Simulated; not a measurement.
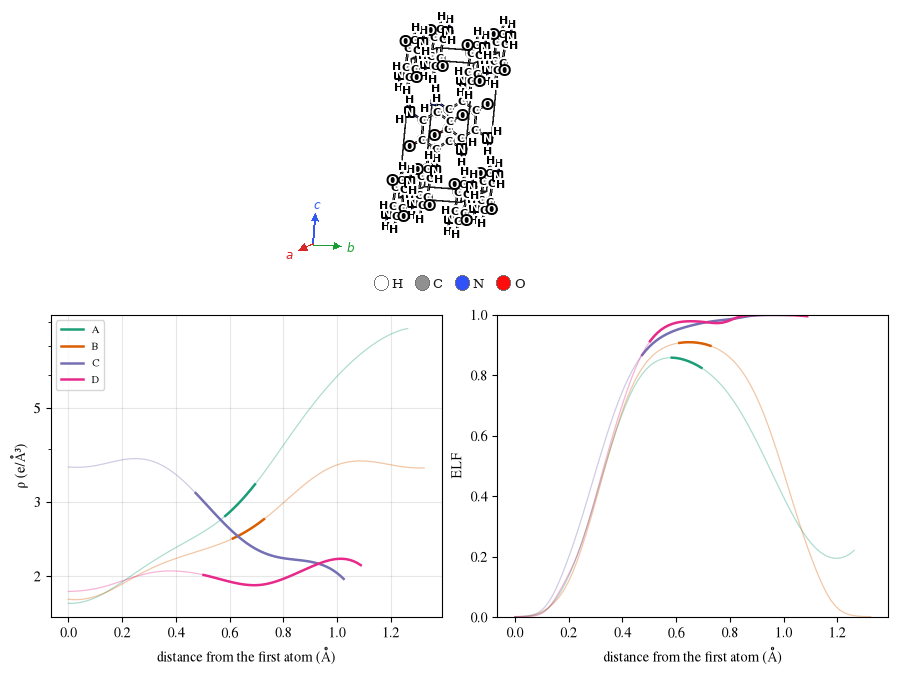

Figure. H3C3NO. Valence electron density and ELF along straight lines between neighbouring atoms. Thin, pale parts lie inside the atomic spheres. The structure is drawn too.

Space group P2₁/c.

The calculation used DFT PBE+D3(BJ), scalar-relativistic, plane waves, PAW.

Core electrons are frozen (PAW), and the valence fields are smoothed inside the atomic spheres.

Q: Which curve belongs to which contact (C–H, C–N, C–O and N–H)? The first atom named is at distance zero.

A: Curve A: C–O (1.26 Å): the density is about 3 e/Å³ at the midpoint; the ELF peaks at about 0.85 between the atoms (inside overlapping PAW spheres, so only a guide), as expected for a polar covalent bond. Curve B: C–N (1.32 Å): the density is about 2.6 e/Å³ at the midpoint; the ELF peaks at about 0.90 between the atoms (a covalent bond). Curve C: N–H (1.02 Å): ρ is about 3 e/Å³ halfway; the ELF climbs to about 1 towards the hydrogen, as it does in any bond to H (an ordinary covalent bond to hydrogen). Curve D: C–H (1.09 Å): ρ is about 2 e/Å³ halfway; the ELF climbs to about 1 towards the hydrogen: a covalent bond by its length.

Run time: the PBE+D3(BJ) cell relaxation behind this (32 atoms in its input) took 45 s (wall time) on 8 threads of Arm Neoverse V1, with a peak memory of 1.6 GiB. Command: `dft run input.yaml --threads 8 --pin off --max-ram 16384MiB --backend cpu --events-out ev --progress --plain --runs-dir out`. The host was shared, and the program was a development build.
